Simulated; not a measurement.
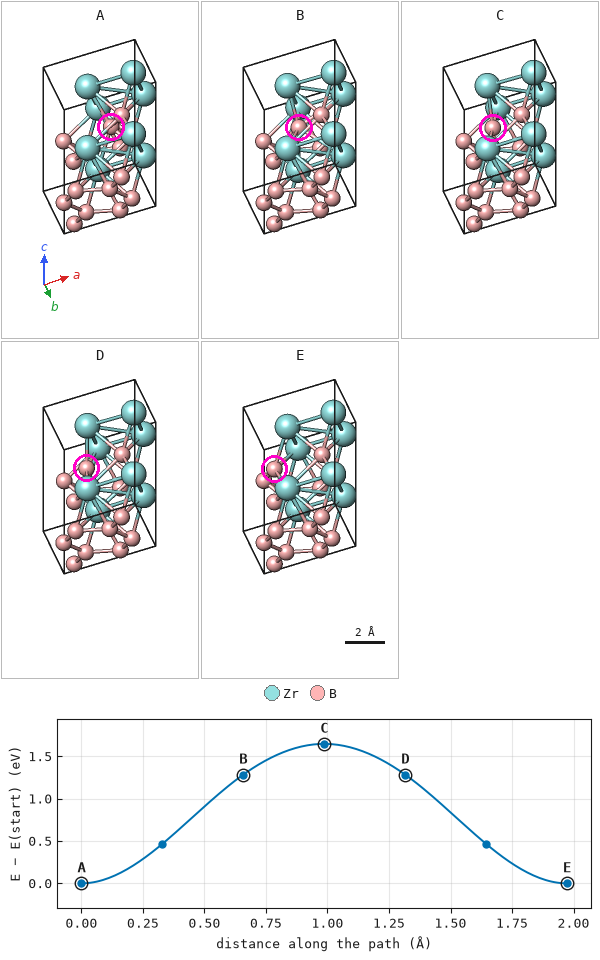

A search for the minimum-energy path of a defect cell of composition Zr8B15 with a B vacancy (23 atoms in the cell) by the nudged elastic band. Images are numbered from 0 (start) to 6 (end). Frames A to E are images 0, 2, 3, 4, 6. The picture is a ball-and-stick view of the simulation cell (origin moved), seen from a free direction. The moving atom is ringed, with any periodic copies. Bonds to atoms that aren't drawn are left out.

Theory: DFT, PAW plane waves, LDA. Settings: plane-wave cutoff 420 eV; k-point mesh 3 × 3 × 2; Fermi-Dirac smearing 0.1 eV; 5 movable images; climbing image; force threshold 0.1 eV/Å; iteration limit 40.

Question: What happens along the path, and what is the barrier?

Answer: The two ends have the same energy, and the highest point, image 3, lies 1.65 eV above the start. It is a vacancy jump: a nearby atom moves into the empty site and leaves its own site empty. A B atom travels furthest, 1.95 Å from end to end, along [−2 −1 0], on a straight line. At the highest image its nearest neighbour (Zr) is 2.37 Å away, against 1.77 Å at the start, and the surrounding atoms stand up to 0.05 Å off the mean of their end positions. The band converged in 4 iterations. The largest component of the band force went from 0.84 to 0.067 eV/Å. The climbing image converged on the top of the path. Its curvatures weren't checked. The force threshold of 0.1 eV/Å is loose, so the barrier is approximate.

Limits of the set-up: the k-point mesh may be coarse for a cell with partly filled bands; the periodic images lie only 6.3 Å apart, so the values are limited by the cell's size.

Timing: the run behind this (23 atoms in its input) took 3.8 min of wall time on 4 threads of Intel Xeon Platinum 8259CL (Skylake/Cascade Lake), with a peak memory of 1.5 GiB. Command: `dft run input.yaml --threads 4 --pin off --max-ram 8192MiB --backend cpu --events-out ev --progress --plain --runs-dir out`. The host was shared, so the time is rough. The program was a development build.
